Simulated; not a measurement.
# Al: geometry relaxation

Al (slab, 4 atoms in the cell), computed with DFT LDA, scalar-relativistic, plane waves, PAW, no spin polarisation.

The structure derives from an entry of the Crystallography Open Database. The input holds or restrains some coordinates. Figures and captions count atoms from 1; the log counts them from 0 in places.

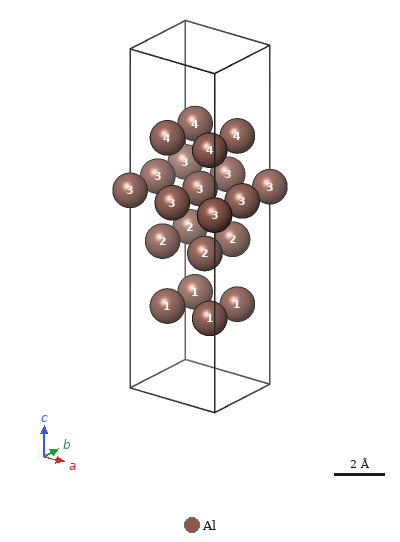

*The starting structure (spheres-only view of the 2 × 2 repeat of the cell, with the vacuum cut short, seen slightly off an axis; atoms are numbered from 1 in the order of the input). An atom can appear more than once, as a periodic image.*

## Input file
```yaml
crystal:
  lattice:
    - [2.8168441069, 0.0, 0.0]
    - [-1.4084220535, 2.4394585551, 0.0]
    - [0.0, 0.0, 23.8998307469]
  atoms:
    - { symbol: Al, position: [0.6666666667, 0.3333333333, 0.3556510542] }
    - { symbol: Al, position: [0.3333333333, 0.6666666667, 0.4518836847] }
    - { symbol: Al, position: [0.0, 0.0, 0.5481163153] }
    - { symbol: Al, position: [0.6666666667, 0.3333333333, 0.6443489458] }
basis:
  ecutwfc: 420
kpoints:
  mp_grid: { grid: [12, 12, 1] }
hamiltonian:
  xc: lda
scf:
  occupations: { method: gaussian, width: 0.1 }
output:
  forces: true
  eigenvalues: true
  write_density: true
  write_potential: true
  elf: true
  volumetric_format: npy
relax:
  adjacent_minimum: "off"
  f_tol: 0.03
  max_steps: 70
  constraints: [{ sites: [0, 1] }]
efield:
  axis: 3
  dipole_correction: true
```

Launch command:
```bash
dft run input.yaml --threads 1 --pin off --max-ram 2560MiB --backend cpu --events-out ev --progress --plain --runs-dir out
```

## The program's output
```
Engine: dft, aarch64-unknown-linux-gnu
Pseudopotentials: kind: paw
Pseudopotential: Al, paw, valence charge 3, recommended cutoff 420 eV (normal), Al.paw
Functional definition: SPW92
  exchange = slater_x
  correlation = pw_c
Crystal: 4 atoms, lattice volume = 164.229 Å³
Basis set: ecut = 420 eV, 3247 PW (Γ)
Bands: 10, of which v1, the nominal top of the filled ones, is band 6 counted from 1 (5 counted from 0)
Symmetry: 6 space group operations
k-points: 19 of 144 (time reversal used)
Non-local potential: Al, projectors of the file, l = 0: 2, l = 1: 2, l = 2: 1
PAW form: soft (Blöchl's): semilocal exchange-correlation on the pseudo side does not see the compensation charge
PAW frozen core: Al, regenerated for the run's functional, and the local potential with it (the file was generated under x = pbe(κ = 0.804, μ = 0.2195149727645171), c = pbe(β = 0.06672455060314922))
PAW one-centre angular grid: Al, 110 points (default); XC on 64 Gauss nodes
Initial density: superposition of atomic densities (neutral atoms: chi_scale 0, normalization atom), corrected by the library's trained network
Initial wavefunctions: pseudopotential atomic-orbital guess
Functional: x = slater, c = lda
SCF iter   1: F=—  HF=-2050.656497 eV  |F-HF|=—  |Δ(HF+E_count)|=         —  Δρ=2.72e-3  dr2=8.79e-2  ethr=1.77e-3  p=0.000 e·Å  D=1.69e-14 V/Å  ΔV_dip=-0.00 eV  dr2_dipole=5.30e-9  V_vac-E_F(+/−)=4.21/4.21 eV  ⟨swp⟩=8.4  Hψ=1726  notcnv=0
efield: sawtooth ramp at fractional position 0.9500 (placed from the atoms, in the widest stretch of the axis that holds none; the zero of the levels goes with the place), width 0.1000; the density the first Hamiltonian is built on has a dipole p = 0.000 e·Å; the dipole correction subtracts the counter field D = 1.69e-14 V/Å, which shifts the + side's vacuum level by -0.00 eV against the − side's; the planar-averaged density in the ramp window peaks in size at 1.1e-5 e/Å³
preconditioner: auto → LDOS  [metal: Δε(μ)=0.024 eV  Ē_g=6.654 eV  σ=0.100 eV  W_gap=0.13  n_scr=12 (ndim 8)  ℏωp=10.0 eV  f_vac=0.504  D(μ)=2.26/eV (n_scr^D=12)  β→1.0]
SCF iter   2: F=—  HF=-2050.647868 eV  |F-HF|=—  |Δ(HF+E_count)|=   8.63e-3  Δρ=7.05e-4  dr2=4.02e-3  ethr=7.32e-4  p=-0.000 e·Å  D=-1.60e-5 V/Å  ΔV_dip=0.00 eV  dr2_dipole=3.05e-8  V_vac-E_F(+/−)=4.26/4.26 eV  ⟨swp⟩=1.3  Hψ=362  notcnv=0  defer=2
SCF iter   3: F=—  HF=-2050.647894 eV  |F-HF|=—  |Δ(HF+E_count)|=   2.54e-5  Δρ=2.72e-4  dr2=6.85e-4  ethr=3.35e-5  p=0.000 e·Å  D=4.96e-6 V/Å  ΔV_dip=-0.00 eV  dr2_dipole=1.98e-7  V_vac-E_F(+/−)=4.24/4.24 eV  ⟨swp⟩=2.6  Hψ=302  notcnv=0  defer=2
SCF iter   4: F=—  HF=-2050.647834 eV  |F-HF|=—  |Δ(HF+E_count)|=   5.99e-5  Δρ=8.19e-5  dr2=6.53e-5  ethr=5.71e-6  p=-0.000 e·Å  D=-4.73e-6 V/Å  ΔV_dip=0.00 eV  dr2_dipole=2.96e-8  V_vac-E_F(+/−)=4.24/4.24 eV  ⟨swp⟩=2.5  Hψ=296  notcnv=0  defer=2
iter 5 did not close the SCF: its close was put off for the readings that it lacked (scf_convergence_deferred on its scf_iter line)
SCF iter   5: F=-2050.647822 eV  HF=-2050.647824 eV  |F-HF|=1.13e-6  |Δ(HF+E_count)|=   1.04e-5  Δρ=2.22e-5  dr2=2.90e-6  ethr=5.44e-7  p=0.000 e·Å  D=5.38e-7 V/Å  ΔV_dip=-0.00 eV  dr2_dipole=8.21e-10  V_vac-E_F(+/−)=4.23/4.23 eV  ⟨swp⟩=2.6  Hψ=309  notcnv=0  defer=2
SCF iter   6: F=-2050.647824 eV  HF=-2050.647824 eV  |F-HF|=8.64e-8  |Δ(HF+E_count)|=   2.84e-7  Δρ=6.40e-6  dr2=3.08e-7  ethr=2.42e-8  p=-0.000 e·Å  D=-2.29e-7 V/Å  ΔV_dip=0.00 eV  dr2_dipole=7.61e-10  V_vac-E_F(+/−)=4.23/4.23 eV  ⟨swp⟩=12.8  Hψ=1886  notcnv=0
SCF 1 converged in 6 iterations: F = -2050.647824 eV  dr2 = 3.08e-7
  greatest PAW one-centre occupation: 0.472 electrons in one spin orbital (limit 2), on the Al atom at site 3 (counted from 0), in its partial waves of l = 0
relax step   1: F+E_penalty+E_count = -2050.64782376 eV  Δ(F+E_penalty+E_count) = +0.000e0 eV  max|allowed force component| = 1.096e-1 eV/Å  Δτ_max = 0.0000 Å  (6 SCF iters, dr2 threshold 2.25e-5 eV, accepted)
Initial density: handed on by an earlier stage of this run
Initial wavefunctions: those handed on with the density
iter 1 solved again at ethr=6.22e-5 eV; its pass at ethr=3.10e-3 eV (dr2=7.47e-3 eV) is discarded
SCF iter   1: F=—  HF=-2050.649535 eV  |F-HF|=—  |Δ(HF+E_count)|=         —  Δρ=6.00e-4  dr2=7.48e-3  ethr=6.22e-5  p=-0.000 e·Å  D=-2.29e-7 V/Å  ΔV_dip=0.00 eV  dr2_dipole=1.25e-3  V_vac-E_F(+/−)=4.23/4.23 eV  ⟨swp⟩=1.2  Hψ=910  notcnv=0  defer=4
efield: sawtooth ramp at fractional position 0.9500 (handed on by an earlier solve), width 0.1000; the density the first Hamiltonian is built on has a dipole p = -0.000 e·Å; the dipole correction subtracts the counter field D = -2.29e-7 V/Å, which shifts the + side's vacuum level by +0.00 eV against the − side's; the planar-averaged density in the ramp window peaks in size at 3.6e-7 e/Å³
preconditioner: auto → LDOS  [metal: Δε(μ)=0.105 eV  Ē_g=6.629 eV  σ=0.100 eV  W_gap=0.45  n_scr=12 (ndim 8)  ℏωp=10.0 eV  f_vac=0.503  D(μ)=2.14/eV (n_scr^D=10)  β→1.0]
SCF iter   2: F=—  HF=-2050.648923 eV  |F-HF|=—  |Δ(HF+E_count)|=   6.12e-4  Δρ=3.10e-4  dr2=5.43e-4  ethr=6.22e-5  p=-0.000 e·Å  D=-1.59e-4 V/Å  ΔV_dip=0.00 eV  dr2_dipole=5.44e-5  V_vac-E_F(+/−)=4.22/4.22 eV  ⟨swp⟩=2.2  Hψ=268  notcnv=0  defer=4
SCF iter   3: F=—  HF=-2050.648872 eV  |F-HF|=—  |Δ(HF+E_count)|=   5.05e-5  Δρ=1.38e-4  dr2=2.76e-4  ethr=4.53e-6  p=-0.000 e·Å  D=-3.89e-6 V/Å  ΔV_dip=0.00 eV  dr2_dipole=4.94e-5  V_vac-E_F(+/−)=4.22/4.22 eV  ⟨swp⟩=2.3  Hψ=317  notcnv=0  defer=4
SCF iter   4: F=—  HF=-2050.648849 eV  |F-HF|=—  |Δ(HF+E_count)|=   2.33e-5  Δρ=1.66e-5  dr2=4.59e-6  ethr=2.30e-6  p=0.000 e·Å  D=9.79e-6 V/Å  ΔV_dip=-0.00 eV  dr2_dipole=2.53e-6  V_vac-E_F(+/−)=4.21/4.21 eV  ⟨swp⟩=1.9  Hψ=257  notcnv=0  defer=4
SCF iter   5: F=—  HF=-2050.648850 eV  |F-HF|=—  |Δ(HF+E_count)|=   1.26e-6  Δρ=5.33e-6  dr2=1.43e-7  ethr=3.83e-8  p=0.000 e·Å  D=5.84e-5 V/Å  ΔV_dip=-0.00 eV  dr2_dipole=1.58e-8  V_vac-E_F(+/−)=4.21/4.21 eV  ⟨swp⟩=2.2  Hψ=282  notcnv=0  defer=4
iter 6 did not close the SCF: its close was put off until two iterations running show no level that it waits for move by more than its bar (scf_convergence_deferred on its scf_iter line)
SCF iter   6: F=-2050.648850 eV  HF=-2050.648850 eV  |F-HF|=5.93e-8  |Δ(HF+E_count)|=   5.86e-8  Δρ=1.63e-6  dr2=4.67e-8  ethr=8.33e-10  p=0.000 e·Å  D=8.26e-5 V/Å  ΔV_dip=-0.00 eV  dr2_dipole=2.68e-8  V_vac-E_F(+/−)=4.21/4.21 eV  ⟨swp⟩=13.4  Hψ=1734  notcnv=0
iter 7 did not close the SCF: its close was put off until two iterations running show no level that it waits for move by more than its bar (scf_convergence_deferred on its scf_iter line)
SCF iter   7: F=-2050.648850 eV  HF=-2050.648850 eV  |F-HF|=4.87e-10  |Δ(HF+E_count)|=   2.14e-9  Δρ=5.25e-7  dr2=1.73e-9  ethr=3.89e-10  p=0.000 e·Å  D=9.69e-5 V/Å  ΔV_dip=-0.00 eV  dr2_dipole=6.60e-11  V_vac-E_F(+/−)=4.21/4.21 eV  ⟨swp⟩=8.2  Hψ=1261  notcnv=0
SCF iter   8: F=-2050.648850 eV  HF=-2050.648850 eV  |F-HF|=5.82e-11  |Δ(HF+E_count)|=   1.17e-9  Δρ=1.50e-7  dr2=7.73e-11  ethr=1.44e-11  p=0.000 e·Å  D=1.04e-4 V/Å  ΔV_dip=-0.00 eV  dr2_dipole=7.33e-12  V_vac-E_F(+/−)=4.21/4.21 eV  ⟨swp⟩=6.3  Hψ=1135  notcnv=0
SCF 2 converged in 8 iterations: F = -2050.648850 eV  dr2 = 7.73e-11
relax step   2: F+E_penalty+E_count = -2050.64884996 eV  Δ(F+E_penalty+E_count) = -1.026e-3 eV  max|allowed force component| = 2.976e-2 eV/Å  Δτ_max = 0.0288 Å  (8 SCF iters, accepted)
```

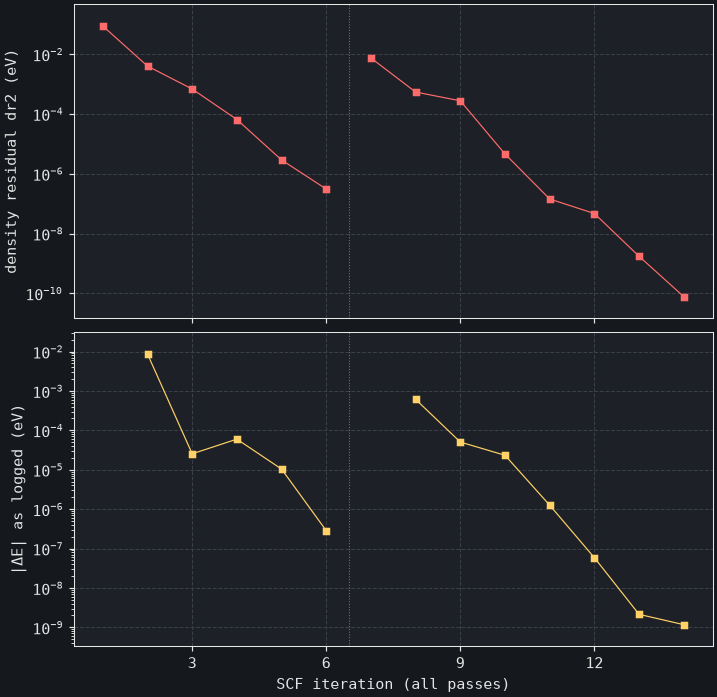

*Convergence of the self-consistent field: density residual dr2 and size of the energy change against the SCF iteration. The dotted lines part the SCF passes of the relaxation: geometry steps, rejected trials and re-solves on a re-selected basis.*

The passes take 6 and 8 iterations.

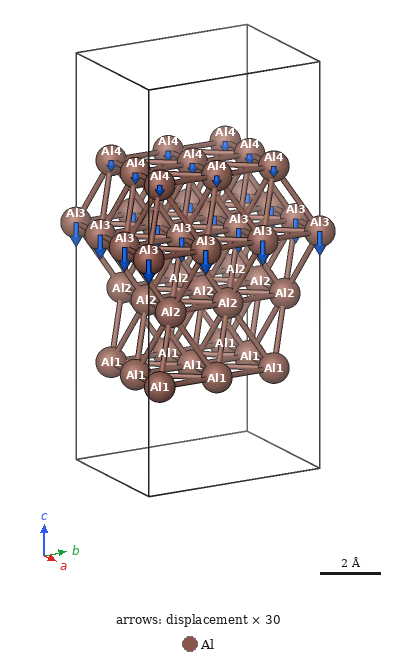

*The starting structure with the displacements as blue arrows, magnified 30 times (ball-and-stick view of the 3 × 3 repeat of the cell, with the vacuum cut short, seen slightly off an axis).*

The atom that moves furthest is Al3 (0.029 Å). The cell stays as it was. Distances before and after: Al2–Al3 2.817 → 2.793 Å, Al3–Al4 2.817 → 2.829 Å. After 1 geometry step the energy has fallen by 1.0 meV per cell of the calculation. The largest force component goes from 0.11 to 0.03 eV/Å. (Atoms are counted from 1 in the order of the input.)

```
WARN: The output density's exchange-correlation potential varies sharply where the density is thin. Do not read a vacuum level from v_tot or v_xc, or from such a field of the output density. On a cell that repeats whose density bears no net charge and no dipole along the vacuum's axis use v_es (v_loc + v_h of the components); under efield.dipole_correction with no amplitude use v_es + v_field, which holds any external_charges[].barrier, or the levels of the report's work_function block, which leave it out; under a non-zero efield.amplitude the vacuum is tilted and has no level; on a cell that repeats and bears such a dipole with no correction it is tilted too, and efield.dipole_correction with no amplitude gives each side of its ramp a level where efield: is served; in a cell that repeats whose density bears a net charge (total_charge, or a fill off its count) it is curved and has none; of a slab under crystal.periodic whose density bears no net charge use v_es, which has a level on each side, short of where the two are joined; of another it falls or rises all the way out and has none; of a slab beside external_charges read slab_vacuum_level instead, which it has where they leave it neutral. The grid or the basis barely resolves most such structure, and the values can differ between equally converged runs; as a rule a tighter scf.convergence.dr2_threshold does not remove it. Where the density itself ripples (under the LDA too) a higher basis.ecutwfc lessens it. The files hold the spikes' plane waves up to the density's cutoff. Files: v_tot_of_output_density and the like, and their columns of v_z.tsv (output.write_potential); v_xc_of_output_density and the like, and their columns of v_comp_z.tsv (output.write_potential_components). Measured: with its Gaussian average of σ = 0.25 Å subtracted twice, the exchange-correlation potential is over 0.1 eV at 199 of the grid points where the equally averaged density (valence and model cores) is under 1e-3 e/Å³, and 0.212 eV at the most among them, at an averaged density of 8.2e-6 e/Å³. The input density's (outcome.potential() and, of a run that writes arrays, v_tot and v_xc) is over 0.1 eV, so measured, at 206 points of its own thin density, 0.212 eV at the most. See output.write_potential in the manual, Limitations
SCF converged after 8 iterations
Free energy (F): -2050.648850 eV
Harris-Foulkes:  -2050.648850 eV  (|F-HF|=5.82e-11)
Internal energy: -2050.638504 eV  (E = F + TS)
E sigma→0 (E₀):  -2050.643677 eV
Entropy (-TS):   -0.010346 eV (-2.586 meV/atom)
Fermi energy:    0.620881 eV
Dipole field:    D = 0.000108 V/Å  (p = 0.000098 e·Å, saw-weighted, corrected)
Work function:   Φ+ = 4.2112 eV   Φ− = 4.2138 eV
Levels:          The Fermi level and band energies are counted from a zero that moves with the ramp; work functions are not
--- Per-component energies (eV) ---
  E_band       = -43.722313
  E_kinetic    = 90.245056
  E_local      = -2848.940151  (includes V_loc(G=0)·N_el)
  E_nonlocal   = 44.501337
  E_hartree    = 1401.061483
  E_xc         = -156.161955
  E_vxc        = -115.613676  (∫ρ·V_xc dr)
  E_paw        = -1773.105284  (= ΣΔE_a)
  E_vpaw       = -16.037696  (= ΣTr[D̂ρ^β])
  E_aug_tail   = -0.000016  (compensation charges beyond the density's cutoff)
  E_efield     = 0.000000  (sawtooth field / dipole correction)
  E_vefield    = 0.000014  (∫n·V_field dr)
  E_ewald      = 1191.538160
  E_core_change = 0.222866  (= ΣΔE_core)
  E_smearing   = -0.010346  (= −TS)
  E_closure    = 0.000000  (closes the sum)
  Σ components = -2050.648850   (vs F -2050.648850, Δ=0.00e0)
--- Forces (eV/Å), atoms counted from 1 ---
  atom   1  Al    -0.00000000     0.00000000    -0.02911435
  atom   2  Al     0.00000000     0.00000000     0.01489830
  atom   3  Al     0.00000000    -0.00000000     0.02976153
  atom   4  Al     0.00000000    -0.00000000    -0.01554636
  max |Σ_I F_I| component: 8.76e-7 eV/Å
--- Band table (eV; the first three rows and the last of 19) ---
  k-point 0: bands = ["-10.4311", "-9.3204", "-7.6620", "-5.3548", "-2.8604", "0.0840", "2.6592", "4.2276", "4.7594", "5.8744"]
  k-point 1: bands = ["-10.2593", "-9.1496", "-7.4926", "-5.1857", "-2.6995", "0.2443", "2.8192", "4.3946", "4.9307", "6.0394"]
  k-point 2: bands = ["-9.7452", "-8.6385", "-6.9858", "-4.6805", "-2.2178", "0.7186", "3.2784", "4.8668", "5.4216", "6.0024"]
  k-point 18: bands = ["-2.5096", "-2.4123", "-2.4091", "-1.4948", "-1.4800", "-1.3337", "-0.0148", "-0.0144", "1.0875", "2.6475"]
--- Relaxed structure (2 steps of the walk, 2 accepted, 0 SCFs on fresh bases) ---
  F+E_penalty+E_count = -2050.64884996 eV   max|allowed force component| = 2.976e-2 eV/Å
  atoms:
    - { symbol: Al, position: [0.6666666666666666, 0.3333333333333333, 0.35565105420000004] }
    - { symbol: Al, position: [0.3333333333333333, 0.6666666666666667, 0.45188368470000007] }
    - { symbol: Al, position: [-2.400321526979644e-17, -1.8940501537189862e-17, 0.5469116210890806] }
    - { symbol: Al, position: [0.6666666666666666, 0.3333333333333333, 0.6437849065130757] }
```

## Trajectory as extended XYZ (Å, eV, eV/Å), 2 frames, from step=1 to step=2
```
4
Lattice="2.8168 0.0000 0.0000 -1.4084 2.4395 0.0000 0.0000 0.0000 23.8998" Properties=species:S:1:pos:R:3:forces:R:3 step=1 energy=-2050.64782
Al    1.4084    0.8132    8.5000    0.0000   0.0000  -0.0357
Al    0.0000    1.6263   10.7999    0.0000   0.0000   0.1097
Al    0.0000    0.0000   13.0999    0.0000   0.0000  -0.1096
Al    1.4084    0.8132   15.3998    0.0000   0.0000   0.0357
4
Lattice="2.8168 0.0000 0.0000 -1.4084 2.4395 0.0000 0.0000 0.0000 23.8998" Properties=species:S:1:pos:R:3:forces:R:3 step=2 energy=-2050.64885
Al    1.4084    0.8132    8.5000    0.0000   0.0000  -0.0291
Al    0.0000    1.6263   10.7999    0.0000   0.0000   0.0149
Al    0.0000    0.0000   13.0711    0.0000   0.0000   0.0298
Al    1.4084    0.8132   15.3864    0.0000   0.0000  -0.0155
```

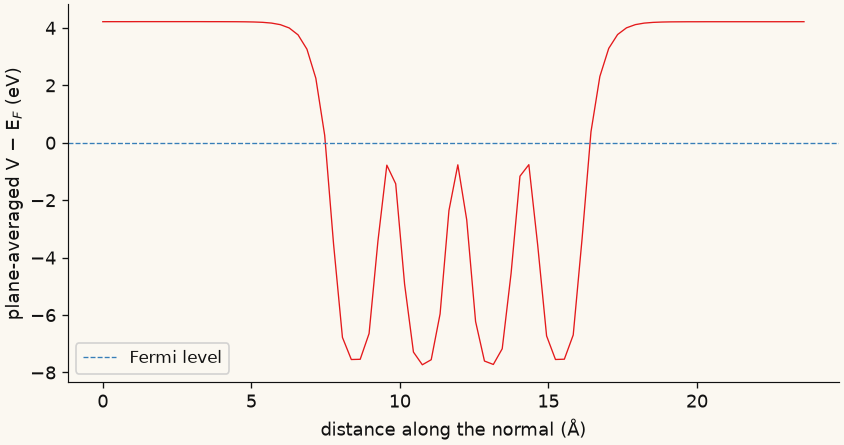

*Plane average of the electrostatic potential energy of an electron across the cell, from the Fermi level.*

The vacuum level lies 4.21 eV above the Fermi level.

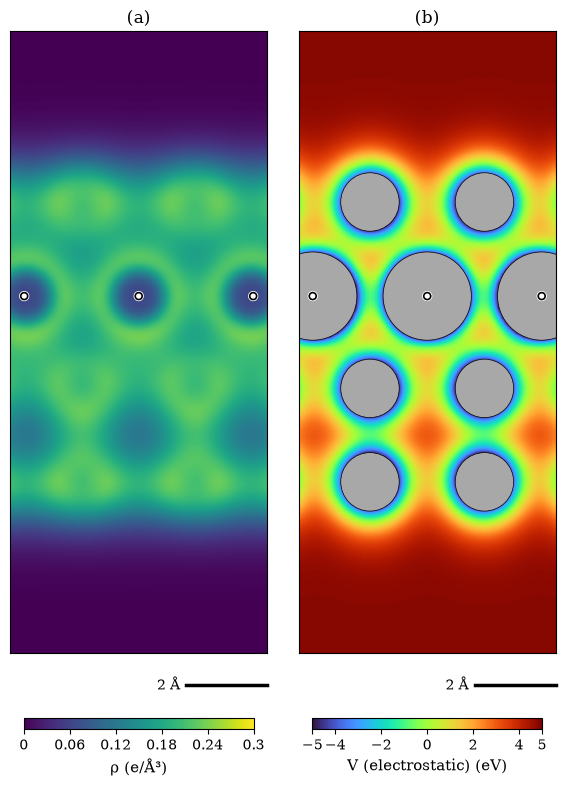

*(a) valence charge density (pseudo); (b) electrostatic potential energy of an electron on the (100) plane of the calculation cell, a cut from vacuum to vacuum. Circles mark the nuclei in the plane (Al). Grey discs, where drawn, cover atomic cores.*

Al–Al (2.82 Å): ρ at the midpoint is about 0.21 e/Å³. The density dies away to nearly zero in the vacuum. The fields are those of the smooth PAW valence density.

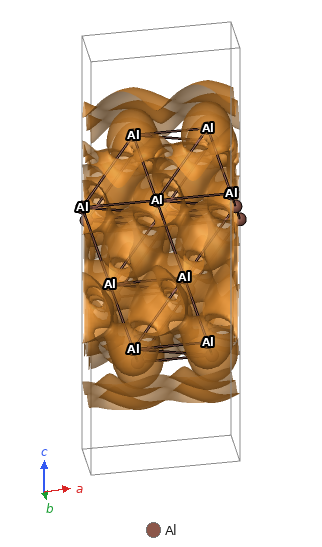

*Isosurface of the ELF at 0.55 (orange), seen at an oblique angle. Only the valence region is drawn (cores and ρ < 0.01 e/Å³ removed). Sticks mark near contacts.*

Along the contacts the grid gives the following. Al–Al (2.79 Å): the ELF peaks at about 0.65 between the atoms.

## Results in brief

| quantity | value |
| --- | --- |
| outcome | converged under the restraints of the input |
| electrons treated | 12 |
| free energy | −2050.6488 eV |
| work function, top face | 4.21 eV |
| work function, bottom face | 4.21 eV |
| Fermi energy | 0.621 eV |
| gap on the k-point mesh | none (metallic) |
| final volume | 164.23 Å³ |
| work function (upper face) | 4.21 eV |
| largest force (length of the vector) at the end, held atoms and coordinates included | 0.030 eV/Å |
| hardware | 1 thread of Arm Neoverse V1, 24 GiB of memory available, shared host |
| wall time | 12 s |
| peak memory | 0.31 GiB |

## Remarks

Warnings of the run: the exchange-correlation potential is rough where the density is thin.
